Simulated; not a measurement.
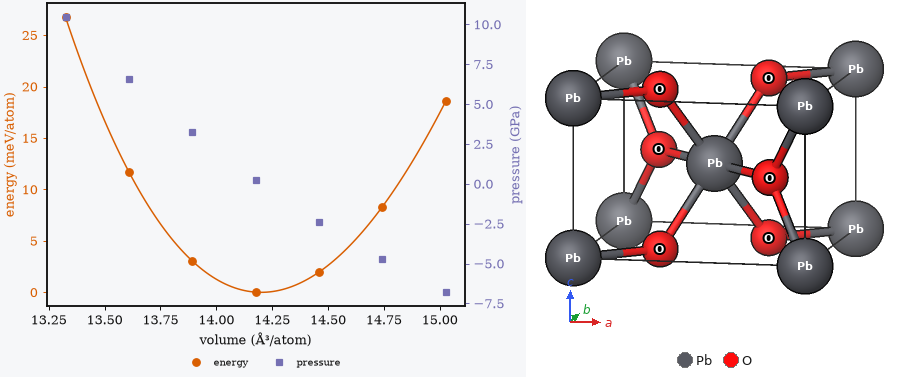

Figure. Energy and pressure against volume for PbO₂, space group P4_2/mnm (No. 136). The conventional cell is drawn beside the plot.

A third-order Birch–Murnaghan fit gives V0 = 14.20 Å³/atom, B0 = 139 GPa and B′ = 5.2. The energy is 26.73 meV/atom at volume 13.32 Å³/atom and 18.57 meV/atom at 15.03 Å³/atom; the lowest computed point is at volume 14.18 Å³/atom (0.02 meV/atom), in a single well. The pressure falls from 10.46 GPa at volume 13.32 Å³/atom to −6.80 GPa at 15.03 Å³/atom, and changes sign near 14.20 Å³/atom.

Calculation: all-electron LAPW DFT, no spin polarisation; energies at scaled volumes of the given cell, shape and fractions fixed, counted from the fit's minimum, third-order Birch-Murnaghan fit. Level: PBEsol.

- k mesh: 6×6×8
- occupations: Fermi–Dirac
- smearing width: 0.05 eV
- potentials: all electron LAPW, scalar relativistic
- program settings: basis error eV/atom 0.001

Cell as given: a = 4.995 Å, b = 4.995 Å, c = 3.409 Å, α = 90.00°, β = 90.00°, γ = 90.00°; 6 atoms.

Note: spin-orbit coupling left out, heavy elements; the atomic fractions, and in a volume scan the shape, are frozen while scaling, which makes layered, chain and framework solids too stiff.

Timing: the PBEsol equation of state behind this (6 atoms in its input) needed 3.4 min of wall time on 4 threads of Arm Neoverse V2. The host was shared with other jobs. The program was a development build.
